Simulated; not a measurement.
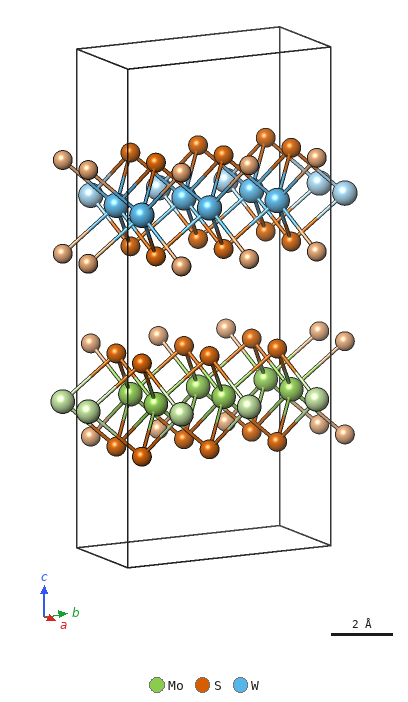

**Figure 1.** The structure (ball-and-stick view of the 2 × 3 repeat of the cell, with the vacuum cut short, seen slightly off an axis; neighbours outside the cell are drawn fainter). An atom can appear more than once, as a periodic image. Near neighbours in the periodic cell (some may lie outside the picture): Mo has 6 S at 2.41 Å; S has 3 W at 2.41 Å; S has 3 Mo at 2.41 Å; W has 6 S at 2.41 Å.

## Single-point calculation, with input and output: MoWS₄ (part 1 of 4)

- system: MoWS₄ (P3m1, 6 atoms in the cell)
- method: DFT PBEsol+U, scalar-relativistic, plane waves, PAW, Ueff = 8 eV on Mo atom 1 d; Ueff = 8 eV on W atom 6 d, spin-polarised

The structure derives from a Materials Project entry. It belongs to a series of runs on one base structure; here: random orbitals: pairs, high filling. Figures and captions count atoms from 1; the log counts them from 0 in places.

Input
```yaml
crystal:
  lattice:
    - [3.18488881, 0.0, 0.0]
    - [-1.5924444, 2.75819462, 0.0]
    - [0.0, 0.0, 21.61407786]
  atoms:
    - { symbol: Mo, position: [0.3333333333, 0.6666666667, 0.15108382], spin: 3.0 }
    - { symbol: S, position: [0.3333333333, 0.6666666667, 0.52289728] }
    - { symbol: S, position: [0.6666666667, 0.3333333333, 0.07936176] }
    - { symbol: S, position: [0.6666666667, 0.3333333333, 0.22283273] }
    - { symbol: S, position: [0.3333333333, 0.6666666667, 0.37864326] }
    - { symbol: W, position: [0.6666666667, 0.3333333333, 0.45078614], spin: 1.0 }
basis:
  ecutwfc: 420
  ecutrho_ratio: 4
kpoints:
  mp_grid: { grid: [7, 7, 1] }
hamiltonian:
  xc: pbesol
  hubbard:
    sites:
      - { site: 0, l: d, u_eff: 8.0, starting_ns: [{ spin: up, occupation_matrix: s0up }, { spin: down, occupation_matrix: s0down }] }
      - { site: 5, l: d, u_eff: 8.0, starting_ns: [{ spin: up, occupation_matrix: s5up }, { spin: down, occupation_matrix: s5down }] }
    occupation_matrices:
      s0up:
        matrix:
          - [0.97, 0.0, 0.0, 0.0, 0.0]
          - [0.0, 0.97, 0.0, 0.0, 0.0]
          - [0.0, 0.0, 0.02, 0.0, 0.0]
          - [0.0, 0.0, 0.0, 0.97, 0.0]
          - [0.0, 0.0, 0.0, 0.0, 0.02]
      s0down:
        matrix:
          - [0.02, 0.0, 0.0, 0.0, 0.0]
          - [0.0, 0.02, 0.0, 0.0, 0.0]
          - [0.0, 0.0, 0.02, 0.0, 0.0]
          - [0.0, 0.0, 0.0, 0.02, 0.0]
          - [0.0, 0.0, 0.0, 0.0, 0.02]
      s5up:
        matrix:
          - [0.495, 0.0, 0.0, -0.475, 0.0]
          - [0.0, 0.02, 0.0, 0.0, 0.0]
          - [0.0, 0.0, 0.02, 0.0, 0.0]
          - [-0.475, 0.0, 0.0, 0.495, 0.0]
          - [0.0, 0.0, 0.0, 0.0, 0.02]
      s5down:
        matrix:
          - [0.02, 0.0, 0.0, 0.0, 0.0]
          - [0.0, 0.02, 0.0, 0.0, 0.0]
          - [0.0, 0.0, 0.02, 0.0, 0.0]
          - [0.0, 0.0, 0.0, 0.02, 0.0]
          - [0.0, 0.0, 0.0, 0.0, 0.02]
    ns_hold: until_converged
scf:
  occupations: { method: gaussian, width: 0.05 }
  lower_state_search: "off"
  max_iter: 150
output:
  forces: true
  stress: true
  eigenvalues: true
  populations: true
  hubbard: { sites: [{ site: 0, l: d }, { site: 5, l: d }] }
magnetization:
  spin_polarized: true
```

Run on 4 threads of Arm Neoverse V1, 24 GiB of memory available, shared host.

Launched with:
```bash
dft run input.yaml --threads 4 --pin off --max-ram 6144MiB --backend cpu --events-out ev --progress --plain --runs-dir out
```

What the program printed
```
Warning: crystal.symmetry: narrowed to the stabiliser of the occupation matrices — unitary ops 6 → 2; lowered by the specified shells (site 0, l: d), (site 5, l: d); largest admitted image defect 3.4e-9, smallest excluded 7.1e-1 — at a splitting's scale: the group the occupation matrices' own texture admits
Mo: projections on atomic orbitals take those of the free atom [Ar 3d10] 4s2 4p6 4d5 5s1, of charge +0.00 (hamiltonian.pseudopotentials.projection_atoms); the dataset's partial waves leave at most 6.0e-6 of an orbital's norm unspanned inside its sphere
S: projections on atomic orbitals take those of the free atom [Ne] 3s2 3p4, of charge +0.00 (hamiltonian.pseudopotentials.projection_atoms); the dataset's partial waves leave at most 1.6e-7 of an orbital's norm unspanned inside its sphere
W: projections on atomic orbitals take those of the free atom [Kr 4d10 4f14] 5s2 5p6 5d4 6s2, of charge +0.00 (hamiltonian.pseudopotentials.projection_atoms); the dataset's partial waves leave at most 6.5e-5 of an orbital's norm unspanned inside its sphere
Engine: dft, aarch64-unknown-linux-gnu
Pseudopotentials: kind: paw
Pseudopotential: Mo, paw, valence charge 14, recommended cutoff 420 eV (normal), Mo.paw
Pseudopotential: S, paw, valence charge 6, recommended cutoff 420 eV (normal), S.paw
Pseudopotential: W, paw, valence charge 14, recommended cutoff 420 eV (normal), W.paw
Functional definition: PBEsol
  exchange = pbesol_x
  correlation = pbesol_c
Crystal: 6 atoms, lattice volume = 189.870 Å³
Basis set: ecut = 420 eV, 3721 PW (Γ), exchange–correlation on 48×48×300 points (8 copies of the dense FFT grid, shifted against one another)
Bands: 34, of which v1, the nominal top of the filled ones, is band 26 counted from 1 (25 counted from 0)
Symmetry: 2 space group operations
k-points: 16 of 49 (time reversal used)
Non-local potential: Mo, projectors of the file, l = 0: 3, l = 1: 2, l = 2: 2, l = 3: 1
Non-local potential: S, projectors of the file, l = 0: 2, l = 1: 2, l = 2: 2
Non-local potential: W, projectors of the file, l = 0: 3, l = 1: 2, l = 2: 2, l = 3: 1
PAW form: soft (Blöchl's): semilocal exchange-correlation on the pseudo side does not see the compensation charge
PAW frozen core: Mo, regenerated for the run's functional, and the local potential with it (the file was generated under x = pbe(κ = 0.804, μ = 0.2195149727645171), c = pbe(β = 0.06672455060314922))
PAW frozen core: S, regenerated for the run's functional, and the local potential with it (the file was generated under x = pbe(κ = 0.804, μ = 0.2195149727645171), c = pbe(β = 0.06672455060314922))
PAW frozen core: W, regenerated for the run's functional, and the local potential with it (the file was generated under x = pbe(κ = 0.804, μ = 0.2195149727645171), c = pbe(β = 0.06672455060314922))
PAW one-centre angular grid: Mo, 590 points (default); XC on 64 Gauss nodes
PAW one-centre angular grid: S, 110 points (default); XC on 64 Gauss nodes
PAW one-centre angular grid: W, 590 points (default); XC on 64 Gauss nodes
Starting moments: Σ|m| = 4 μB on 2 of 6 sites
Initial wavefunctions: pseudopotential atomic-orbital guess
Functional: x = pbesol(κ = 0.804, μ = 0.12345679012345678), c = pbesol(β = 0.046)
```

The run behind this (6 atoms in its input) needed 69 s (wall time) on 4 threads of Arm Neoverse V1. The machine was shared, and the program was a development build.
